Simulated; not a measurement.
System: CeZr5Si6O24 (defect cell), 36 atoms in the cell, cell charge −1 e; a = 6.68 Å, b = 6.68 Å, c = 10.19 Å, α = 109.12°, β = 109.12°, γ = 90.00°.

Computed with an electronic-structure code: DFT PBE+U, scalar-relativistic, plane waves, PAW, Ueff = 5 eV on Ce f, spin-polarised, 2×2×2 k mesh, 420 eV cutoff, Gaussian smearing of 0.02 eV.

How will the Ce f shell be filled?

Counting eigenvalues over 0.6 as filled, Ce has 1 filled f state (f¹), 1 up and 0 down; the eigenvalues sum to 1.2.

The run may have settled in a state above the lowest, so this need not be the ground state. The cell carries a charge of -1 e on a uniform background.

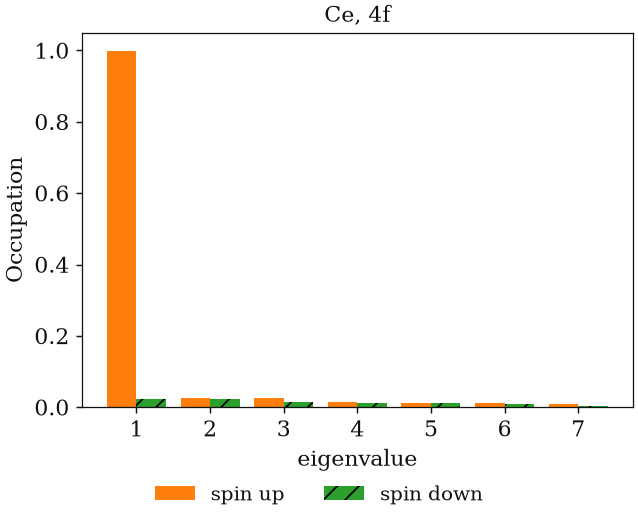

Eigenvalues of the local occupation matrix of the f shell (Löwdin-orthogonalised atomic projectors).

Timing: the PBE+U relaxation behind this (36 atoms in its input) needed 36 s of wall time on 8 threads of Arm Neoverse V1, with a peak memory of 2.4 GiB. The host was shared with other jobs. The program was a development build.
